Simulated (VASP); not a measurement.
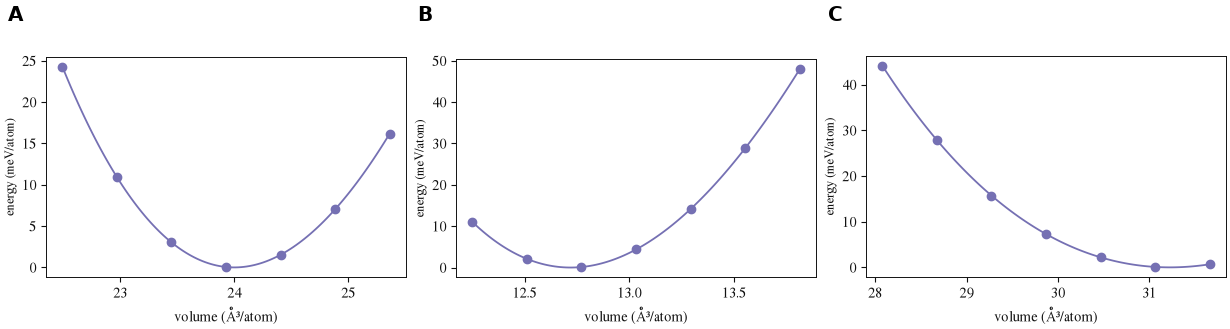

Each panel shows the energy against volume for one of these solids: Cs₂WCl₆, Fm-3m (No. 225); NbAgO₃, Pm-3m (No. 221); TiAs, F-43m (No. 216).

Calculation (VASP 6.6.1): plane-wave DFT, no spin polarisation; energies at scaled volumes of the given cell, shape and fractions fixed, counted from the fit's minimum, third-order Birch-Murnaghan fit. Level: PBE.

Question: Which panel belongs to which solid?

Answer: A is TiAs (energy from 0.05 meV/atom to 24.29 meV/atom, V0 24 Å³/atom, B0 73.6 GPa); B is NbAgO₃ (energy from 0.12 meV/atom to 47.95 meV/atom, V0 12.72 Å³/atom, B0 190 GPa); C is Cs₂WCl₆ (energy from 0.10 meV/atom to 44.16 meV/atom, V0 31.23 Å³/atom, B0 36.5 GPa).

For Cs₂WCl₆, limits of the calculation: the atomic fractions, and in a volume scan the shape, are frozen while scaling, which makes layered, chain and framework solids too stiff.

Time and hardware: 24 timed runs behind this (inputs of 2 to 9 atoms) needed 30 s to 32 min of wall time each (median 51 s), on one MPI rank of AMD EPYC 7R43 (Zen 3) or Intel Xeon Platinum 8259CL (Skylake/Cascade Lake). The hosts were shared, so the times are rough.
